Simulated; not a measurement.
# Sn: single points about a listed cell

Aim: see how energy, forces, stress and gap of Sn answer to random distortions, further strains and shifts, swapped elements, distortions that keep the symmetry. Nothing is relaxed unless a step says so.

Program: an electronic-structure code. Level of theory: DFT PBE, scalar-relativistic, plane waves, PAW. These are calculated values, not measurements.

## (1) The starting structure

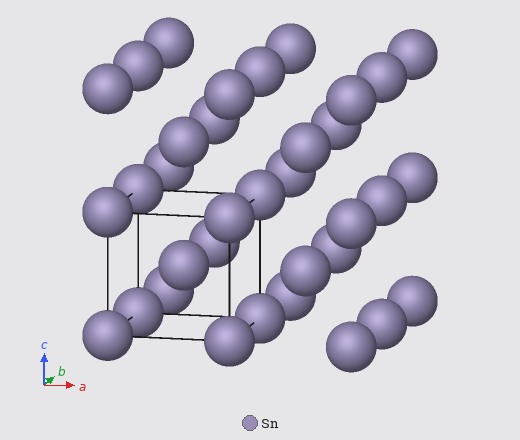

Start, viewed slightly off an axis; tin purple. 2×2×2 cells are drawn. Atoms on the faces are drawn again on the opposite ones. The cell drawn here is the conventional one.

As a file:

```cif
data_structure
_symmetry_space_group_name_H-M 'P 1'
_symmetry_Int_Tables_number 1
_cell_length_a 3.2816
_cell_length_b 3.2816
_cell_length_c 3.2816
_cell_angle_alpha 109.471
_cell_angle_beta 109.471
_cell_angle_gamma 109.471
_cell_volume 27.20
loop_
_atom_site_label
_atom_site_type_symbol
_atom_site_fract_x
_atom_site_fract_y
_atom_site_fract_z
_atom_site_occupancy
Sn1 Sn 0.00000 0.00000 0.00000 1
```

The structure comes from the Materials Project (structure only).

## (2) Random moves and strain, cell strained

What differs from the listed cell: strain xx, yy, zz, yz, xz, xy = -1.0, +0.6, -0.4, +0.0, -0.1, -1.0 %.

File input.yaml:

```yaml
crystal:
  lattice:
    - [-1.8956559847, 1.9245115319, 1.8879826448]
    - [1.8927761139, -1.9244357458, 1.885026988]
    - [1.8577629483, 1.8865427094, -1.8879068587]
  atoms:
    - { symbol: Sn, position: [0.0, 0.0, 0.0] }
basis:
  ecutwfc: 420
kpoints:
  mp_grid: { grid: [14, 14, 14] }
hamiltonian:
  xc: pbe
scf:
  occupations: { method: gaussian, width: 0.1 }
output:
  forces: true
  stress: true
  eigenvalues: true
```

The run is started by

```sh
$ dft run input.yaml --threads 1 --pin off --max-ram 1331MiB --backend cpu --events-out ev --progress --plain --runs-dir out
```

Output (excerpt; [...] marks lines left out):

```text
Warning: RAYON_NUM_THREADS=1 ignored (pool sized by the plan → 1); use --threads N
[...]
Pseudopotentials: kind: paw
Pseudopotential: Sn, paw, valence charge 14, recommended cutoff 420 eV (normal), Sn.paw
Functional definition: PBE
[...]
Crystal: 1 atoms, lattice volume = 26.962 Å³
Basis set: ecut = 420 eV, 537 PW (Γ), exchange–correlation on 48×48×48 points (8 copies of the dense FFT grid, shifted against one another)
Bands: 11, of which v1, the nominal top of the filled ones, is band 7 counted from 1 (6 counted from 0)
Symmetry: 2 space group operations
Space group: P-1 (ITA 2), of the structure as read, at distance tolerance 3.0e-5 Å
k-points: 1376 of 2744
[...]
SCF iter   1: F=—  HF=-6024.143367 eV  |F-HF|=—  |Δ(HF+E_count)|=         —  Δρ=5.79e-4  dr2=4.72e-5  ethr=1.77e-3  ⟨swp⟩=5.0  Hψ=88048  notcnv=0
[...]
SCF iter   6: F=-6024.143012 eV  HF=-6024.143012 eV  |F-HF|=1.72e-9  |Δ(HF+E_count)|=   1.79e-8  Δρ=2.34e-6  dr2=1.29e-9  ethr=2.23e-10  ⟨swp⟩=2.9  Hψ=56327  notcnv=0
[...]
SCF converged after 6 iterations
Free energy (F): -6024.143012 eV
[...]
E sigma→0 (E₀):  -6024.141958 eV
Entropy (-TS):   -0.002108 eV (-2.108 meV/atom)
Fermi energy:    10.974956 eV
[...]
--- Forces (eV/Å), atoms counted from 1 ---
  atom   1  Sn     0.00000000     0.00000000     0.00000000
[...]
--- Stress (GPa, compression-positive) ---
        1.264052       0.882286       0.060256
        0.882286       1.167582      -0.000303
        0.060256      -0.000303       1.294355
  P = ⅓ Tr σ = 1.2420 GPa (12.420 kbar)
--- Band table (eV; the first three rows and the last of 1376) ---
  k-point 0: bands = ["-10.6007", "-10.5920", "-10.5814", "-10.4523", "-10.4462", "-0.1642", "18.8168", "19.0319", "19.2087", "22.9521", "23.1291"]
[...]
```

Wall time 53 s (1 thread of an x86-64 CPU, shared host); peak memory 0.66 GiB.

## (3) A distortion that keeps the symmetry

What differs from the listed cell: strain xx, yy, zz, yz, xz, xy = +3.0, +3.0, +3.0, +0.0, +0.0, +0.0 %.

File input.yaml:

```yaml
crystal:
  lattice:
    - [-1.9505440479, 1.9505440479, 1.9505440479]
    - [1.9505440479, -1.9505440479, 1.9505440479]
    - [1.9505440479, 1.9505440479, -1.9505440479]
  atoms:
    - { symbol: Sn, position: [0.0, 0.0, 0.0] }
basis:
  ecutwfc: 420
kpoints:
  mp_grid: { grid: [16, 16, 16] }
hamiltonian:
  xc: pbe
scf:
  occupations: { method: gaussian, width: 0.1 }
output:
  forces: true
  stress: true
  eigenvalues: true
```

The run is started by

```sh
$ dft run input.yaml --threads 1 --pin off --max-ram 1331MiB --backend cpu --events-out ev --progress --plain --runs-dir out
```

Output (excerpt; [...] marks lines left out):

```text
Warning: RAYON_NUM_THREADS=1 ignored (pool sized by the plan → 1); use --threads N
[...]
[... 3 set-up lines as earlier in the session ...]
[...]
Crystal: 1 atoms, lattice volume = 29.684 Å³
Basis set: ecut = 420 eV, 603 PW (Γ), exchange–correlation on 48×48×48 points (8 copies of the dense FFT grid, shifted against one another)
Bands: 11, of which v1, the nominal top of the filled ones, is band 7 counted from 1 (6 counted from 0)
Symmetry: 48 space group operations
Space group: Im-3m (ITA 229), of the structure as read, at distance tolerance 3.1e-5 Å
k-points: 145 of 4096
[...]
SCF iter   1: F=—  HF=-6024.123181 eV  |F-HF|=—  |Δ(HF+E_count)|=         —  Δρ=5.82e-4  dr2=5.04e-5  ethr=1.77e-3  ⟨swp⟩=5.0  Hψ=9299  notcnv=0
[...]
SCF iter   6: F=-6024.122708 eV  HF=-6024.122708 eV  |F-HF|=5.46e-11  |Δ(HF+E_count)|=   6.23e-9  Δρ=7.60e-7  dr2=1.37e-10  ethr=4.92e-11  ⟨swp⟩=2.3  Hψ=5851  notcnv=0
[...]
SCF converged after 6 iterations
Free energy (F): -6024.122708 eV
[...]
E sigma→0 (E₀):  -6024.121278 eV
Entropy (-TS):   -0.002860 eV (-2.860 meV/atom)
Fermi energy:    9.613180 eV
[...]
--- Forces (eV/Å), atoms counted from 1 ---
  atom   1  Sn     0.00000000    -0.00000000     0.00000000
[...]
--- Stress (GPa, compression-positive) ---
       -2.733708       0.000000       0.000000
        0.000000      -2.733708       0.000000
       -0.000000       0.000000      -2.733708
  P = ⅓ Tr σ = -2.7337 GPa (-27.337 kbar)
--- Band table (eV; the first three rows and the last of 145) ---
  k-point 0: bands = ["-11.9170", "-11.9170", "-11.9170", "-11.8118", "-11.8118", "-0.8671", "16.7952", "16.7952", "16.7952", "21.5175", "21.5175"]
[...]
```

Run time: 6.4 s. Hardware: 1 thread of an x86-64 CPU, shared host; peak memory 0.35 GiB.

## (4) Substitution of an element: Sn → Si, first probe

What differs from the listed cell: Si takes all sites of Sn, and lengths are scaled by 0.879 as a first guess of the size; strain xx, yy, zz, yz, xz, xy = +0.0, +0.0, +0.0, +0.0, +0.0, +0.0 %.

File input.yaml:

```yaml
crystal:
  lattice:
    - [-1.6657079, 1.6657079, 1.6657079]
    - [1.6657079, -1.6657079, 1.6657079]
    - [1.6657079, 1.6657079, -1.6657079]
  atoms:
    - { symbol: Si, position: [0.0, 0.0, 0.0] }
basis:
  ecutwfc: 420
kpoints:
  mp_grid: { grid: [8, 8, 8] }
hamiltonian:
  xc: pbe
scf:
  occupations: { method: gaussian, width: 0.1 }
output:
  forces: true
  stress: true
  eigenvalues: true
```

The run is started by

```sh
$ dft run input.yaml --threads 1 --pin off --max-ram 1331MiB --backend cpu --events-out ev --progress --plain --runs-dir out
```

Output (excerpt; [...] marks lines left out):

```text
Warning: RAYON_NUM_THREADS=1 ignored (pool sized by the plan → 1); use --threads N
[...]
[... 1 set-up line as earlier in the session ...]
Pseudopotential: Si, paw, valence charge 4, recommended cutoff 420 eV (normal), Si.paw
[... 1 set-up line as earlier in the session ...]
[...]
Crystal: 1 atoms, lattice volume = 18.487 Å³
Basis set: ecut = 420 eV, 369 PW (Γ), exchange–correlation on 40×40×40 points (8 copies of the dense FFT grid, shifted against one another)
Bands: 6, of which v1, the nominal top of the filled ones, is band 2 counted from 1 (1 counted from 0)
[... 1 set-up line as earlier in the session ...]
Space group: Im-3m (ITA 229), of the structure as read, at distance tolerance 2.6e-5 Å
k-points: 29 of 512
[...]
SCF iter   1: F=—  HF=-635.090535 eV  |F-HF|=—  |Δ(HF+E_count)|=         —  Δρ=9.31e-4  dr2=8.25e-5  ethr=1.77e-3  ⟨swp⟩=5.4  Hψ=1647  notcnv=0
[...]
SCF iter   6: F=-635.090626 eV  HF=-635.090626 eV  |F-HF|=7.25e-10  |Δ(HF+E_count)|=   4.23e-8  Δρ=2.72e-6  dr2=1.62e-9  ethr=2.50e-9  ⟨swp⟩=4.4  Hψ=516  notcnv=0
[...]
SCF converged after 6 iterations
Free energy (F): -635.090626 eV
[...]
E sigma→0 (E₀):  -635.086636 eV
Entropy (-TS):   -0.007979 eV (-7.979 meV/atom)
Fermi energy:    7.550303 eV
[...]
--- Forces (eV/Å), atoms counted from 1 ---
  atom   1  Si    -0.00000000    -0.00000000     0.00000000
[...]
--- Stress (GPa, compression-positive) ---
      -13.012678       0.000000       0.000000
        0.000000     -13.012678       0.000000
        0.000000      -0.000000     -13.012678
  P = ⅓ Tr σ = -13.0127 GPa (-130.127 kbar)
--- Band table (eV; the first three rows and the last of 29) ---
  k-point 0: bands = ["-4.7091", "16.2378", "16.2378", "16.2378", "19.0813", "19.0813"]
[...]
```

It took 1.8 s on 1 thread of an x86-64 CPU, shared host; peak memory 0.26 GiB.

## (5) One element swapped: Sn → Si

Changes to input.yaml since step 4:

```diff
@@ -10,3 +10,3 @@
 kpoints:
-  mp_grid: { grid: [8, 8, 8] }
+  mp_grid: { grid: [18, 18, 18] }
 hamiltonian:
```

The run is started by

```sh
$ dft run input.yaml --threads 1 --pin off --max-ram 1331MiB --backend cpu --events-out ev --progress --plain --runs-dir out
```

Output (excerpt; [...] marks lines left out):

```text
Warning: RAYON_NUM_THREADS=1 ignored (pool sized by the plan → 1); use --threads N
[...]
[... 3 set-up lines as earlier in the session ...]
[...]
Crystal: 1 atoms, lattice volume = 18.487 Å³
Basis set: ecut = 420 eV, 369 PW (Γ), exchange–correlation on 40×40×40 points (8 copies of the dense FFT grid, shifted against one another)
Bands: 6, of which v1, the nominal top of the filled ones, is band 2 counted from 1 (1 counted from 0)
[... 2 set-up lines as earlier in the session ...]
k-points: 195 of 5832
[...]
SCF iter   1: F=—  HF=-635.096562 eV  |F-HF|=—  |Δ(HF+E_count)|=         —  Δρ=8.89e-4  dr2=6.54e-5  ethr=1.77e-3  ⟨swp⟩=5.5  Hψ=11091  notcnv=0
[...]
SCF iter   6: F=-635.096693 eV  HF=-635.096693 eV  |F-HF|=2.23e-10  |Δ(HF+E_count)|=   2.16e-8  Δρ=1.49e-6  dr2=4.85e-10  ethr=1.43e-9  ⟨swp⟩=2.6  Hψ=4215  notcnv=0
[...]
SCF converged after 6 iterations
Free energy (F): -635.096693 eV
[...]
E sigma→0 (E₀):  -635.094976 eV
Entropy (-TS):   -0.003436 eV (-3.436 meV/atom)
Fermi energy:    7.531409 eV
[...]
--- Forces (eV/Å), atoms counted from 1 ---
  atom   1  Si    -0.00000000    -0.00000000    -0.00000000
[...]
--- Stress (GPa, compression-positive) ---
      -12.978081       0.000000      -0.000000
       -0.000000     -12.978081      -0.000000
       -0.000000       0.000000     -12.978081
  P = ⅓ Tr σ = -12.9781 GPa (-129.781 kbar)
--- Band table (eV; the first three rows and the last of 195) ---
  k-point 0: bands = ["-4.7085", "16.2390", "16.2390", "16.2390", "19.0816", "19.0816"]
[...]
```

Wall time 4.2 s (1 thread of an x86-64 CPU, shared host); peak memory 0.3 GiB.

## (6) A change within the space group

Against the listed cell: strain xx, yy, zz, yz, xz, xy = +0.4, +0.4, +0.4, +0.0, +0.0, +0.0 %.

File input.yaml:

```yaml
crystal:
  lattice:
    - [-1.9027798755, 1.9027798755, 1.9027798755]
    - [1.9027798755, -1.9027798755, 1.9027798755]
    - [1.9027798755, 1.9027798755, -1.9027798755]
  atoms:
    - { symbol: Sn, position: [0.0, 0.0, 0.0] }
basis:
  ecutwfc: 420
kpoints:
  mp_grid: { grid: [16, 16, 16] }
hamiltonian:
  xc: pbe
scf:
  occupations: { method: gaussian, width: 0.1 }
output:
  forces: true
  stress: true
  eigenvalues: true
  populations: true
```

The run is started by

```sh
$ dft run input.yaml --threads 1 --pin off --max-ram 1331MiB --backend cpu --events-out ev --progress --plain --runs-dir out
```

Output (excerpt; [...] marks lines left out):

```text
Warning: RAYON_NUM_THREADS=1 ignored (pool sized by the plan → 1); use --threads N
[...]
[... 3 set-up lines as earlier in the session ...]
[...]
Crystal: 1 atoms, lattice volume = 27.557 Å³
Basis set: ecut = 420 eV, 555 PW (Γ), exchange–correlation on 48×48×48 points (8 copies of the dense FFT grid, shifted against one another)
Bands: 11, of which v1, the nominal top of the filled ones, is band 7 counted from 1 (6 counted from 0)
[... 1 set-up line as earlier in the session ...]
Space group: Im-3m (ITA 229), of the structure as read, at distance tolerance 3.0e-5 Å
k-points: 145 of 4096
[...]
SCF iter   1: F=—  HF=-6024.140039 eV  |F-HF|=—  |Δ(HF+E_count)|=         —  Δρ=6.17e-4  dr2=5.61e-5  ethr=1.77e-3  ⟨swp⟩=5.0  Hψ=9255  notcnv=0
[...]
SCF iter   6: F=-6024.139641 eV  HF=-6024.139641 eV  |F-HF|=8.55e-11  |Δ(HF+E_count)|=   4.91e-9  Δρ=6.30e-7  dr2=4.74e-11  ethr=2.07e-11  ⟨swp⟩=2.5  Hψ=5189  notcnv=0
[...]
SCF converged after 6 iterations
Free energy (F): -6024.139641 eV
[...]
E sigma→0 (E₀):  -6024.138035 eV
Entropy (-TS):   -0.003212 eV (-3.212 meV/atom)
Fermi energy:    10.629809 eV
[...]
--- Forces (eV/Å), atoms counted from 1 ---
  atom   1  Sn     0.00000000    -0.00000000     0.00000000
[...]
--- Stress (GPa, compression-positive) ---
        0.397682      -0.000000      -0.000000
       -0.000000       0.397682       0.000000
       -0.000000       0.000000       0.397682
  P = ⅓ Tr σ = 0.3977 GPa (3.977 kbar)
--- Band table (eV; the first three rows and the last of 145) ---
  k-point 0: bands = ["-10.8940", "-10.8940", "-10.8940", "-10.7614", "-10.7614", "-0.3265", "18.5050", "18.5050", "18.5050", "22.7357", "22.7357"]
[...]
--- Löwdin populations: 1 site ---
  site symbol       q [e]
     0     Sn     13.9621
  spilling = 0.002704 (of n_electrons = 14.000000)
```

Run time: 7.9 s. Hardware: 1 thread of an x86-64 CPU, shared host; peak memory 0.35 GiB.

By site:

```
atom  Löwdin electrons
 Sn1             13.96
```

(Continued in part 2 of 2.)
